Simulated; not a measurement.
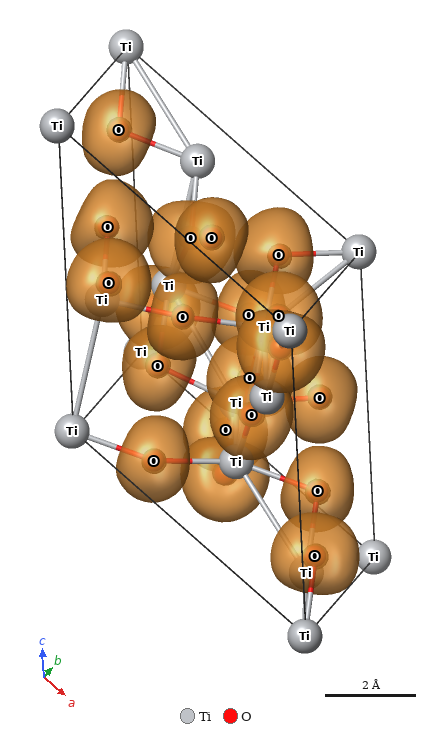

Figure 1: Ti9O20 (cell with a defect). Isosurface of the electron localisation function at 0.6 (orange), seen slightly off an axis. Core shells and regions of very low density are left out. Sticks mark near contacts.

Spin-polarised.

The calculation used DFT PBEsol, scalar-relativistic, plane waves, PAW.

In a PAW calculation such maps are meaningful between the atoms, not at the nuclei.

Q: Describe the localisation domains.

A: The ELF exceeds this value in 20 regions wrapped around O (the valence shell of each), counted in one cell of 29 atoms. Any copies at cell faces, edges or corners count once.

Values along some short contacts:
Ti–O (1.82 Å): the ELF peaks at about 0.80 in the valence shell of O, 0.6 Å from its nucleus, and is about 0.25 at the midpoint (no localised pair shows between them). Ti–Ti (2.91 Å): the ELF is about 0.20 at the midpoint; no shared electron pair shows on this line.

Q: Which magnetic arrangement did the calculation end in?

A: Parallel moments (a ferromagnetic arrangement) in this solution; site moments O: +0.4 μB (×4) in one cell of 29 atoms, with smaller moments on other sites: O (up to +0.24 μB).

Time and hardware: the PBEsol relaxation behind this (29 atoms in its input) took 3.1 min on 8 threads of Arm Neoverse V2, with a peak memory of 1.8 GiB. Command: `dft run input.yaml --threads 8 --pin off --max-ram 16384MiB --backend cpu --events-out ev --progress --plain --runs-dir out`. The host was shared with other jobs. The program was a development build.
